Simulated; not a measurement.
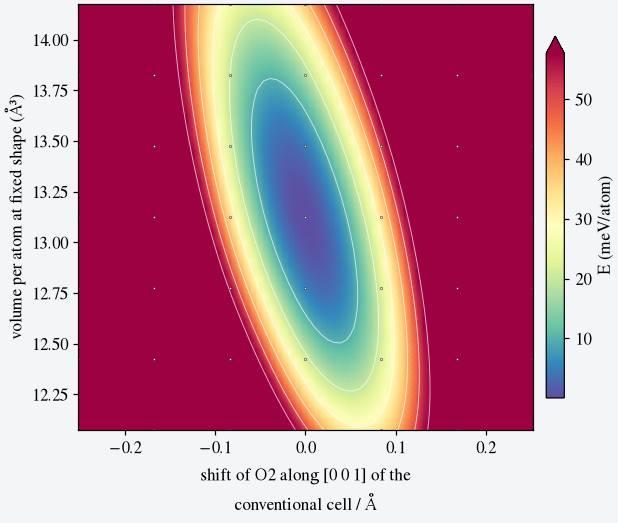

SnO₂ (R-3m, No. 166; 3 atoms in the cell). 
- The energy is mapped over a free internal coordinate and the cell.
- Coordinates scanned: (1) shift of O2 along [0 0 1] of the conventional cell, Cartesian (0 0 1), its symmetry partners moved as symmetry demands (measured in the relaxed cell); (2) volume per atom at fixed shape.
- Nothing is relaxed (all other coordinates fixed).
- The grid has 7 × 7 points.
- Points are written as (first, second).
- Energies: meV/atom, counted from the lowest grid point.
- All numbers below come from DFT PBEsol, scalar-relativistic, plane waves, PAW. Settings: cutoff 520 eV, k-mesh 12×12×12, gaussian smearing 0.05 eV, no spin polarisation.

The picture shows a smooth colour map with a few white contour lines, dots at the grid points, one colour for all values above the top of the scale. Between grid points the surface is interpolated.

**Estimate the position of the minimum and the force constants in these coordinates.**

The interpolated minimum is at the first coordinate ≈ 0.000 Å, volume per atom at fixed shape ≈ 13.125 Å³. The curvatures there are about 29 eV/Å² and 0.24 eV/(Å³)², with a cross term of about 1.6 eV/(Å·Å³) (per cell of 3 atoms). Round the minimum the valley is strongly tilted: raising the first coordinate shifts the best value of volume per atom at fixed shape downwards (coupling k₁₂/√(k₁₁k₂₂) about 0.6).

PAW datasets: the set soft_1.

The run behind this (3 atoms in its input) took 15 min of wall time on one thread of Arm Neoverse N1. Command: `dft run input.yaml --threads 1 --pin off --max-ram 2048MiB --backend cpu --events-out ev --progress --plain --runs-dir out`. The host was shared with other jobs. The program was a development build.
